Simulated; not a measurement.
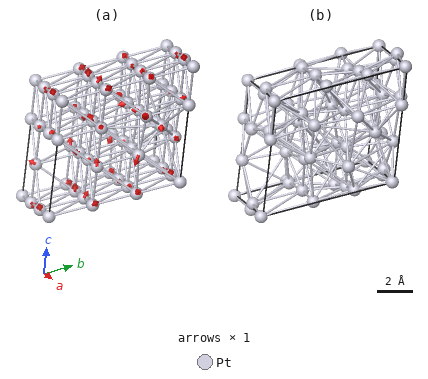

The structure of a defect cell of composition Pt (coarse preliminary run) before (left) and after (right) a relaxation, at one scale. The red arrows give the displacements, at their true length.

The picture is a ball-and-stick view of the cell of the calculation, reduced to other axes, seen slightly off an axis. Lengths and directions refer to the drawn axes.

Case: Pt interstitial, charge +0, atoms relaxed at the host's cell.

Method: DFT PBE, scalar-relativistic, plane waves, PAW.

Input file:
```yaml
crystal:
  lattice:
    - [-5.9553460481, 5.9553460481, 0.0]
    - [-5.9553460481, 0.0, 5.9553460481]
    - [0.0, 5.9553460481, 5.9553460481]
  atoms:
    - { symbol: Pt, position: [0.0, 0.0, 0.0] }
    - { symbol: Pt, position: [0.3333333333, 0.0, 0.0] }
    - { symbol: Pt, position: [0.0, 0.3333333333, 0.0] }
    - { symbol: Pt, position: [-0.0070366249, 0.0022713015, 0.3335046052] }
    - { symbol: Pt, position: [0.6666666667, 0.0, 0.0] }
    - { symbol: Pt, position: [0.3333333333, 0.3333333333, 0.0] }
    - { symbol: Pt, position: [0.3333333333, 0.0, 0.3333333333] }
    - { symbol: Pt, position: [0.0, 0.6666666667, 0.0] }
    - { symbol: Pt, position: [0.0, 0.3333333333, 0.3333333333] }
    - { symbol: Pt, position: [0.0, 0.0, 0.6666666667] }
    - { symbol: Pt, position: [0.6666666667, 0.3333333333, 0.0] }
    - { symbol: Pt, position: [0.6482622888, 0.0073626404, 0.3394949082] }
    - { symbol: Pt, position: [0.3333333333, 0.6666666667, 0.0] }
    - { symbol: Pt, position: [0.3333333333, 0.3333333333, 0.3333333333] }
    - { symbol: Pt, position: [0.3333333333, 0.0, 0.6666666667] }
    - { symbol: Pt, position: [-0.0198582884, 0.6575914284, 0.347168567] }
    - { symbol: Pt, position: [0.0, 0.3333333333, 0.6666666667] }
    - { symbol: Pt, position: [0.6666666667, 0.6666666667, 0.0] }
    - { symbol: Pt, position: [0.6666666667, 0.3333333333, 0.3333333333] }
    - { symbol: Pt, position: [0.6867592009, -0.0029576545, 0.6541620324] }
    - { symbol: Pt, position: [0.3333333333, 0.6666666667, 0.3333333333] }
    - { symbol: Pt, position: [0.3333333333, 0.3333333333, 0.6666666667] }
    - { symbol: Pt, position: [0.0034336903, 0.6631813212, 0.6620216848] }
    - { symbol: Pt, position: [0.6666666667, 0.6666666667, 0.3333333333] }
    - { symbol: Pt, position: [0.6666666667, 0.3333333333, 0.6666666667] }
    - { symbol: Pt, position: [0.3333333333, 0.6666666667, 0.6666666667] }
    - { symbol: Pt, position: [0.6769861396, 0.6575778506, 0.6665482682] }
    - { symbol: Pt, position: [0.8420857434, 0.8349534209, 0.5034362665] }
basis:
  ecutwfc: 420
  xc_grid: 2
kpoints:
  mp_grid: { grid: [1, 1, 1], shift: [0.0, 0.0, 0.0] }
hamiltonian:
  xc: pbe
scf:
  occupations: { method: gaussian, width: 0.1 }
output:
  forces: true
  stress: false
  eigenvalues: true
relax:
  adjacent_minimum: "off"
  f_tol: 0.025
  max_steps: 45
```

Launched with:
```bash
dft run input.yaml --threads 4 --pin off --max-ram 8192MiB --backend cpu --events-out ev --progress --plain --runs-dir out
```

**Describe what moved and what it gained.**

The relaxation stopped without meeting its thresholds, so the last structure isn't shown to be converged. It used up its limit of 45 steps. The energy falls by 35.280 eV per cell of the calculation in 41 accepted moves (44 points after the start). The largest force component goes from 39 to 0.065 eV/Å. The line search rejected the trial steps at points 25, 37, 41 of the run, counted from 0. The largest move is that of Pt16, 0.92 Å roughly along [2 2 −3]. The cell doesn't change. Near-neighbour distances that change, for instance: Pt6–Pt16 4.002 → 2.761 Å, Pt16–Pt27 2.624 → 3.724 Å, Pt6–Pt12 3.899 → 2.908 Å, Pt12–Pt27 2.857 → 3.738 Å. Bond angles that change, for instance: Pt16–Pt28–Pt27 80.9° → 98.0°, Pt4–Pt28–Pt23 95.3° → 83.5°, Pt12–Pt28–Pt27 86.3° → 97.4°.

Limits of the set-up: the k-point mesh may be coarse for a cell with partly filled bands; the periodic images lie only 8.4 Å apart, so the values are limited by the cell's size.

Timing: the PBE relaxation behind this (28 atoms in its input) lasted 3.3 min of wall time on 4 threads of Intel Xeon at 2.7 GHz, with a peak memory of 0.77 GiB. The machine was shared with other jobs. The program was a development build.
